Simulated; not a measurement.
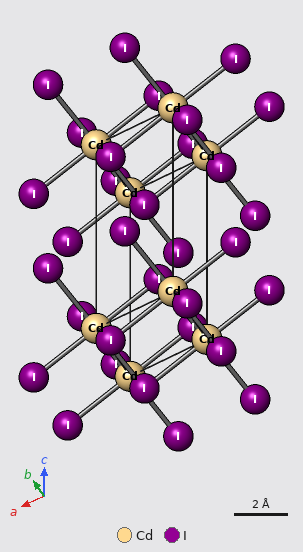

Reference structure: a crystal of CdI2 (built on the CdI2-type type). The picture is a ball-and-stick view of the cell of the calculation, seen from a free direction.

The calculation used DFT PBE, scalar-relativistic, plane waves, PAW. Settings: plane-wave cutoff 420 eV; k-point mesh 10 × 10 × 6; occupations gaussian; smearing width 0.05 eV; no spin polarisation.

Change: The volume is changed by +4.0 %. The cell's shape and the atoms are relaxed at that volume.

> What is the effect?

The energy changes by less than 1 meV per atom. The gap on the k-mesh goes from 2.43 to 2.44 eV. Cell: a = b 4.330 → 4.338 Å (+0.2 %), c 7.815 → 8.095 Å (+3.6 %). Volume +4.0 %. The largest moves relative to the cell, 0.063 Å, are those of I atoms. Cd stays in place. The space group stays P-3m1 (No. 164).

Drawn alike, the variant:

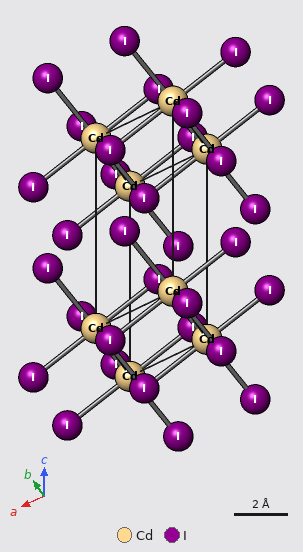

Limits of the set-up: without a dispersion correction the spacing of layers or molecules that only dispersion holds together is unreliable.

Wall time of the runs with 3 atoms in the input: PBE fixed-volume relaxation, 23 s; PBE cell relaxation, 51 s. They ran on 4 threads of Arm Neoverse V2. Each time covers all that its run computed. The hosts were shared with other jobs. The program was a development build.
